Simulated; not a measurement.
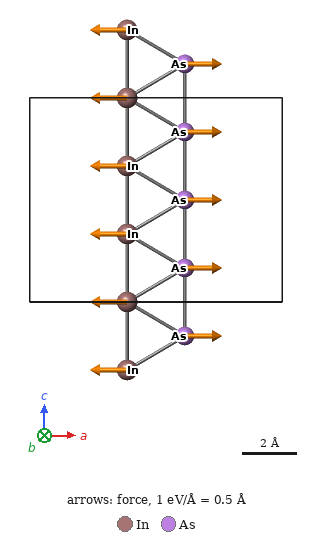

Starting geometry of a wire of composition InAs with the computed forces as orange arrows. A ball-and-stick model of the 3 repeat of the cell, with the vacuum cut short, seen along the b axis.

Case: strip chain of atoms.

Computed with an electronic-structure code, DFT PBE, scalar-relativistic, plane waves, PAW. Settings: plane-wave cutoff 420 eV; k-point mesh 1 × 1 × 25; occupations gaussian; smearing width 0.05 eV; collinear spin; cell relaxed at fixed a, b, alpha, beta, gamma; force threshold 0.01 eV/Å; at most 45 steps.

**What follows when this structure is relaxed?**

It isn't relaxed: the largest force vector, on In atoms, is 2.82 eV/Å. The atoms end up moving mostly along the starting forces (cosine between the two patterns 1.00). The largest moves relative to the layer's centre, 0.15 Å, are those of In and As atoms. Largest moves by element: In 0.15 Å, As 0.15 Å. Along the periodic axis the drawn cell goes c 7.667 → 8.284 Å (+8.1 %). Some distances before and after: As–In 2.518 → 2.835 Å, In–In 2.556 → 2.761 Å, As–As 2.556 → 2.761 Å. Among the angles between lasting bonds that change: As–In–As 61.0° → 58.3°, In–As–In 61.0° → 58.3°. The energy falls by 0.681 eV per cell of the calculation in 4 accepted moves (5 points after the start). Largest force component: 2.8 eV/Å at the start, 0.00099 eV/Å at the end. The SCF was repeated once at an unchanged geometry on a basis and grid sized afresh for the cell, which shifted the energy by 0.9 meV per cell of the calculation at most. The program noted that the starting moments weren't kept.

Limits of the set-up: the k-point mesh may be coarse for a cell with partly filled bands.

Cost: a run of the PBE cell relaxation behind this (2 atoms in its input) took 63 s on 2 threads of AMD EPYC 7R13 (Zen 3), with a peak memory of 0.61 GiB. Launch command: `dft run input.yaml --threads 2 --pin off --max-ram 5120MiB --backend cpu --events-out ev --progress --plain --runs-dir out`. The host was shared, so the time is rough. The program was a development build.
